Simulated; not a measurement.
# Geometry relaxation, with input and output: Sr₂RuH₆ (part 2 of 2)

Sr₂RuH₆ (9 atoms in the cell); DFT PBE, scalar-relativistic, plane waves, PAW, no spin polarisation; cutoff 420 eV, 6×6×6 k-mesh, Gaussian smearing of 0.02 eV. The structure derives from an entry of the Crystallography Open Database. It belongs to a series of runs on one base structure; here: structure reported for this formula (Fm-3m, No. 225).

Geometry of the input (Å; fractional positions):
```
0.0000  3.8000  3.8000
3.8000  0.0000  3.8000
3.8000  3.8000  0.0000
Sr 0.2500  0.2500  0.2500
Sr 0.7500  0.7500  0.7500
H  0.7770  0.2230  0.2230
H  0.2230  0.7770  0.2230
H  0.2230  0.7770  0.7770
H  0.7770  0.2230  0.7770
H  0.2230  0.2230  0.7770
H  0.7770  0.7770  0.2230
Ru 0.0000  0.0000  0.0000
```

```
basis re-selected at this cell: Δ(F+E_penalty+E_count) = -7.693e-4 eV, ΔP = +0.004 GPa vs the last step (what re-selecting the basis moved, of the pressure what is left beyond the Pulay correction that the steps carried, after the strain that the cell walked since its last selection, with what the two solves' SCF thresholds leave and, on support functions, any second-order correction that the steps lacked; it is no measure of the basis error at this ecutwfc). The dense FFT grid was sized anew with the basis: this SCF ran on 40×40×40 points, the steps before it on 36×36×36, so part of this shift can come from that change (see relax.cell in the input reference). This SCF's stress stands 1.09e-2 GPa from its target on what of the cell is left free (relax.cell.stress_tol is 5.00e-2 GPa) and its largest allowed force component is 2.41e-3 eV/Å (relax.f_tol is 1.00e-2 eV/Å): within both
SCF converged after 6 iterations
Free energy (F): -13067.651575 eV
Harris-Foulkes:  -13067.651575 eV  (|F-HF|=2.91e-11)
Internal energy: -13067.651575 eV  (E = F + TS)
E sigma→0 (E₀):  -13067.651575 eV
Fermi energy:    7.654217 eV
--- Per-component energies (eV) ---
  E_band       = -473.421586
  E_kinetic    = 1087.520154
  E_local      = -3959.517604  (includes V_loc(G=0)·N_el)
  E_nonlocal   = 754.359214
  E_hartree    = 1293.437119
  E_xc         = -593.697919
  E_vxc        = -636.401393  (∫ρ·V_xc dr)
  E_paw        = -8852.741733  (= ΣΔE_a)
  E_vpaw       = -306.249691  (= ΣTr[D̂ρ^β])
  E_aug_tail   = -0.006999  (compensation charges beyond the density's cutoff)
  E_ewald      = -2797.003807
  E_smearing   = -0.000000  (= −TS)
  E_closure    = 0.000000  (closes the sum)
  Σ components = -13067.651575   (vs F -13067.651575, Δ=0.00e0)
--- Forces (eV/Å), atoms counted from 1 ---
  atom   1  Sr    -0.00000000     0.00000000     0.00000000
  atom   2  Sr     0.00000000    -0.00000000    -0.00000000
  atom   3  H      0.00240596     0.00000000    -0.00000000
  atom   4  H     -0.00000000     0.00240596     0.00000000
  atom   5  H     -0.00240596    -0.00000000    -0.00000000
  atom   6  H      0.00000000    -0.00240596     0.00000000
  atom   7  H     -0.00000000    -0.00000000     0.00240596
  atom   8  H      0.00000000     0.00000000    -0.00240596
  atom   9  Ru    -0.00000000     0.00000000     0.00000000
  max |Σ_I F_I| component: 9.20e-17 eV/Å
--- Stress (GPa, compression-positive) ---
       -0.010882       0.000000       0.000000
        0.000000      -0.010882      -0.000000
        0.000000       0.000000      -0.010882
  P = ⅓ Tr σ = -0.0109 GPa (-0.109 kbar)
--- Band table (eV; the first three rows and the last of 16) ---
  k-point 0: bands = ["-64.1013", "-34.1376", "-34.1376", "-34.1376", "-27.2713", "-27.2055", "-9.4219", "-9.4219", "-9.4219", "-9.1663", "-9.1663", "-9.1663", "0.6088", "2.8522", "2.8522", "4.3567", "4.3567", "4.3567", "6.5583", "6.5583", "6.5583", "10.3386", "10.3386", "11.4822", "14.0058", "14.0058", "14.0058", "14.4546", "14.4546", "14.4546"]
  k-point 1: bands = ["-64.1013", "-34.1377", "-34.1376", "-34.1376", "-27.2665", "-27.2098", "-9.4121", "-9.4070", "-9.4070", "-9.1981", "-9.1860", "-9.1860", "0.8391", "2.8407", "2.8407", "4.1676", "4.5271", "4.5271", "6.4914", "6.5430", "6.5430", "10.3117", "10.3117", "11.9463", "12.6597", "13.1702", "13.1702", "13.5440", "13.6287", "13.6287"]
  k-point 2: bands = ["-64.1013", "-34.1379", "-34.1376", "-34.1376", "-27.2539", "-27.2214", "-9.3844", "-9.3649", "-9.3649", "-9.2687", "-9.2376", "-9.2376", "1.4094", "2.8318", "2.8318", "3.7121", "4.8850", "4.8850", "6.3452", "6.5069", "6.5069", "10.3038", "10.3038", "11.2519", "12.0319", "12.0319", "12.1363", "12.7573", "12.7573", "13.8978"]
  k-point 15: bands = ["-64.1013", "-34.1380", "-34.1378", "-34.1377", "-27.2421", "-27.2318", "-9.5439", "-9.4970", "-9.3946", "-9.2253", "-9.1293", "-9.1111", "2.2294", "2.4729", "3.0375", "3.9230", "4.5670", "5.0144", "6.2573", "6.4602", "6.5143", "9.0123", "10.3680", "10.6933", "10.8545", "11.9018", "12.5904", "13.0756", "13.5439", "13.6568"]
--- Relaxed structure (4 steps of the walk, 4 accepted, 1 SCFs on fresh bases) ---
  F+E_penalty+E_count = -13067.65157539 eV   max|allowed force component| = 2.406e-3 eV/Å   (the final SCF, on the basis selected at the relaxed cell)
  cell:  # Å, volume = 110.8905 Å³
    - [4.067285019424554e-35, 3.8131869361787563, 3.8131869361787563]
    - [3.8131869361787563, -8.903907691274668e-35, 3.8131869361787563]
    - [3.8131869361787563, 3.8131869361787563, -2.3984075389215575e-34]
  atoms:
    - { symbol: Sr, position: [0.24999999999999997, 0.24999999999999997, 0.24999999999999997] }
    - { symbol: Sr, position: [0.7499999999999998, 0.7499999999999998, 0.7499999999999998] }
    - { symbol: H, position: [0.773922066519435, 0.22607793348056493, 0.22607793348056499] }
    - { symbol: H, position: [0.22607793348056493, 0.773922066519435, 0.22607793348056499] }
    - { symbol: H, position: [0.22607793348056493, 0.773922066519435, 0.7739220665194348] }
    - { symbol: H, position: [0.773922066519435, 0.22607793348056493, 0.7739220665194348] }
    - { symbol: H, position: [0.22607793348056493, 0.22607793348056493, 0.773922066519435] }
    - { symbol: H, position: [0.773922066519435, 0.773922066519435, 0.22607793348056493] }
    - { symbol: Ru, position: [5.547818134063259e-19, -5.310054499746312e-20, -2.5044436148057007e-19] }
```

Trajectory as extended XYZ (Å, eV, eV/Å), 5 frames, from step=1 to step=5:
```
9
Lattice="0.0000 3.8000 3.8000 3.8000 0.0000 3.8000 3.8000 3.8000 0.0000" Properties=species:S:1:pos:R:3:forces:R:3 step=1 energy=-13067.62050 pressure_GPa=2.00
Sr    1.9000    1.9000    1.9000    0.0000   0.0000   0.0000
Sr    5.7000    5.7000    5.7000    0.0000   0.0000   0.0000
H     1.6948    3.8000    3.8000    0.3483   0.0000   0.0000
H     3.8000    1.6948    3.8000    0.0000   0.3483   0.0000
H     5.9052    3.8000    3.8000   -0.3483   0.0000   0.0000
H     3.8000    5.9052    3.8000    0.0000  -0.3483   0.0000
H     3.8000    3.8000    1.6948    0.0000   0.0000   0.3483
H     3.8000    3.8000    5.9052    0.0000   0.0000  -0.3483
Ru    0.0000    0.0000    0.0000    0.0000   0.0000   0.0000
9
Lattice="0.0000 3.8203 3.8203 3.8203 0.0000 3.8203 3.8203 3.8203 0.0000" Properties=species:S:1:pos:R:3:forces:R:3 step=2 energy=-13067.64843 pressure_GPa=-0.60
Sr    1.9102    1.9102    1.9102    0.0000   0.0000   0.0000
Sr    5.7305    5.7305    5.7305    0.0000   0.0000   0.0000
H     1.7311    3.8203    3.8203   -0.0700   0.0000   0.0000
H     3.8203    1.7311    3.8203    0.0000  -0.0700   0.0000
H     5.9095    3.8203    3.8203    0.0700   0.0000   0.0000
H     3.8203    5.9095    3.8203    0.0000   0.0700   0.0000
H     3.8203    3.8203    1.7311    0.0000   0.0000  -0.0700
H     3.8203    3.8203    5.9095    0.0000   0.0000   0.0700
Ru    0.0000    0.0000    0.0000    0.0000   0.0000   0.0000
9
Lattice="0.0000 3.8078 3.8078 3.8078 0.0000 3.8078 3.8078 3.8078 0.0000" Properties=species:S:1:pos:R:3:forces:R:3 step=3 energy=-13067.65085 pressure_GPa=0.13
Sr    1.9039    1.9039    1.9039    0.0000   0.0000   0.0000
Sr    5.7116    5.7116    5.7116    0.0000   0.0000   0.0000
H     1.7252    3.8078    3.8078   -0.0135   0.0000   0.0000
H     3.8078    1.7252    3.8078    0.0000  -0.0135   0.0000
H     5.8903    3.8078    3.8078    0.0135   0.0000   0.0000
H     3.8078    5.8903    3.8078    0.0000   0.0135   0.0000
H     3.8078    3.8078    1.7252    0.0000   0.0000  -0.0135
H     3.8078    3.8078    5.8903    0.0000   0.0000   0.0135
Ru    0.0000    0.0000    0.0000    0.0000   0.0000   0.0000
9
Lattice="0.0000 3.8132 3.8132 3.8132 0.0000 3.8132 3.8132 3.8132 0.0000" Properties=species:S:1:pos:R:3:forces:R:3 step=4 energy=-13067.65081 pressure_GPa=-0.02
Sr    1.9066    1.9066    1.9066    0.0000   0.0000   0.0000
Sr    5.7198    5.7198    5.7198    0.0000   0.0000   0.0000
H     1.7242    3.8132    3.8132    0.0024   0.0000   0.0000
H     3.8132    1.7242    3.8132    0.0000   0.0024   0.0000
H     5.9022    3.8132    3.8132   -0.0024   0.0000   0.0000
H     3.8132    5.9022    3.8132    0.0000  -0.0024   0.0000
H     3.8132    3.8132    1.7242    0.0000   0.0000   0.0024
H     3.8132    3.8132    5.9022    0.0000   0.0000  -0.0024
Ru    0.0000    0.0000    0.0000    0.0000   0.0000   0.0000
9
Lattice="0.0000 3.8132 3.8132 3.8132 0.0000 3.8132 3.8132 3.8132 0.0000" Properties=species:S:1:pos:R:3:forces:R:3 step=5 energy=-13067.65157 pressure_GPa=-0.01
Sr    1.9066    1.9066    1.9066    0.0000   0.0000   0.0000
Sr    5.7198    5.7198    5.7198    0.0000   0.0000   0.0000
H     1.7242    3.8132    3.8132    0.0024   0.0000   0.0000
H     3.8132    1.7242    3.8132    0.0000   0.0024   0.0000
H     5.9022    3.8132    3.8132   -0.0024   0.0000   0.0000
H     3.8132    5.9022    3.8132    0.0000  -0.0024   0.0000
H     3.8132    3.8132    1.7242    0.0000   0.0000   0.0024
H     3.8132    3.8132    5.9022    0.0000   0.0000  -0.0024
Ru    0.0000    0.0000    0.0000    0.0000   0.0000   0.0000
```

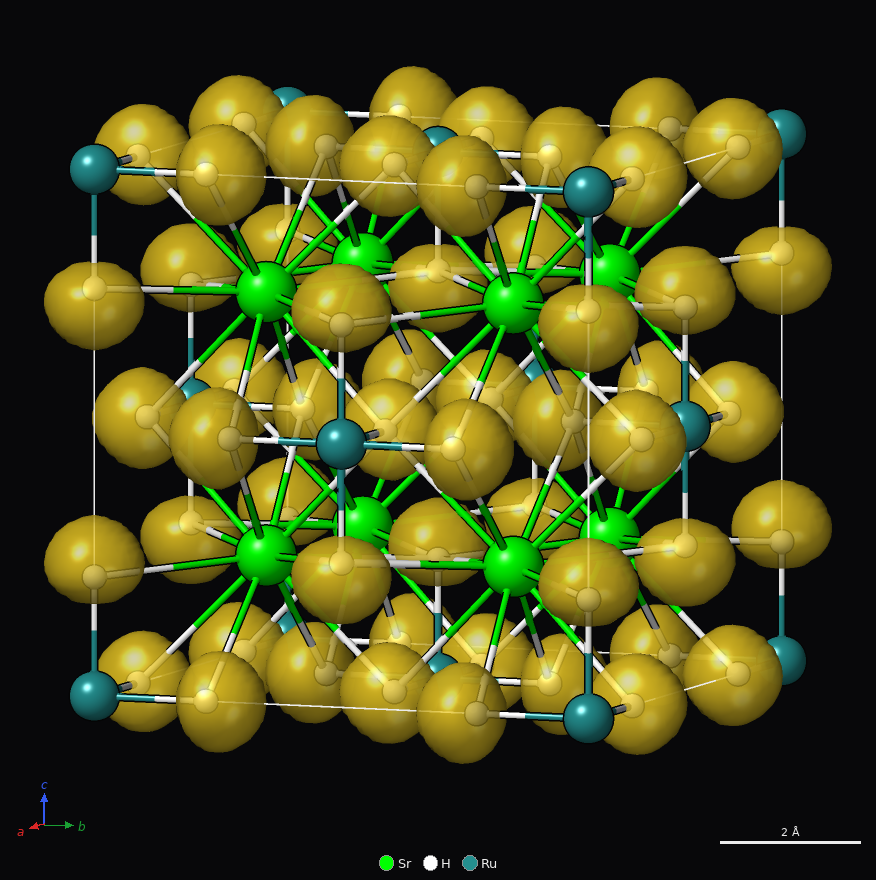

**Figure 1.** Isosurface of the ELF at 0.9 (yellow), seen slightly off an axis. Core shells and regions of very low density are left out. Sticks mark near contacts. The outline is the cell set on symmetry axes. Profiles from the grid: Ru–H (1.72 Å): the ELF climbs to about 1 towards the hydrogen, as it does in any bond to H. Sr–H (2.70 Å): the ELF climbs to about 1 towards the hydrogen. In a PAW calculation such maps are meaningful between the atoms, not at the nuclei.

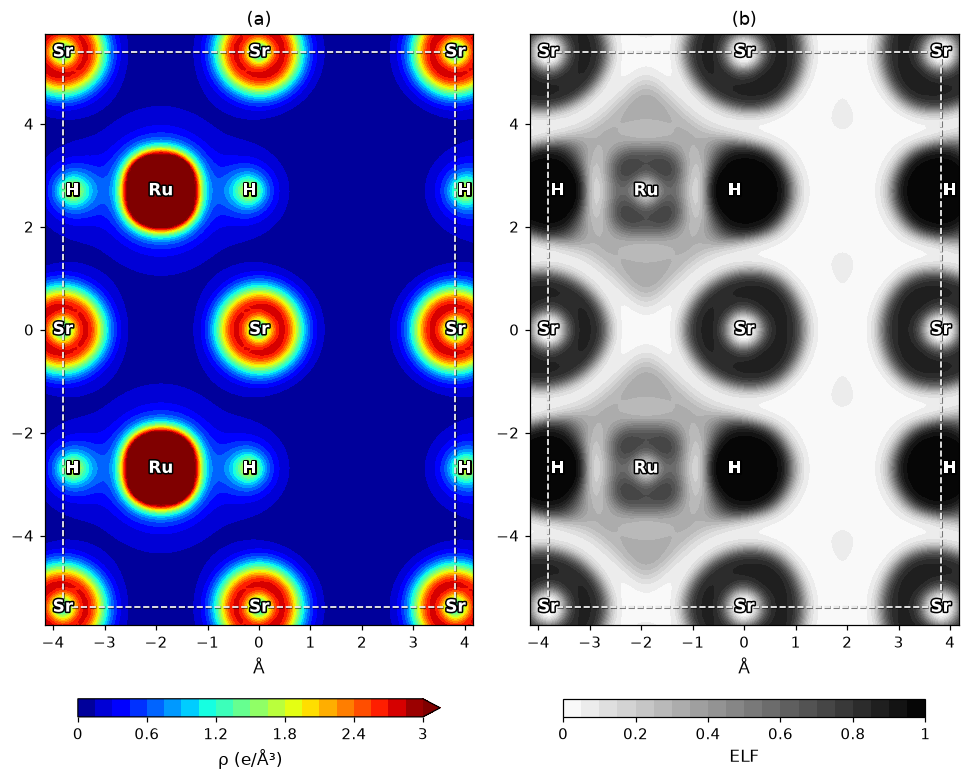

**Figure 2.** (a) valence electron density; (b) electron localisation function on the (101) plane of the conventional cell. Atoms in the plane: Sr, H and Ru. Ru–H (1.72 Å): the density is about 1.2 e/Å³ at the midpoint, with its minimum of 0.67 e/Å³ about 1.1 Å from Ru; the ELF climbs to about 1 towards the hydrogen. Sr–H (2.70 Å): the density is about 0.13 e/Å³ at the midpoint, with its minimum of 0.11 e/Å³ about 1.5 Å from Sr; the ELF climbs to about 1 towards the hydrogen. Away from the nuclei the density in this plane falls to 0.01 e/Å³ at its lowest. The strong features right at Sr and Ru lie inside the PAW spheres (semicore, d or f shells) and say nothing about bonding.

The PBE cell relaxation behind this (9 atoms in its input) needed 24 s on one thread of Arm Neoverse V1, with a peak memory of 0.39 GiB. Command: `dft run input.yaml --threads 1 --pin off --max-ram 2560MiB --backend cpu --events-out ev --progress --plain --runs-dir out`. The host was shared, so the time is rough. The program was a development build.
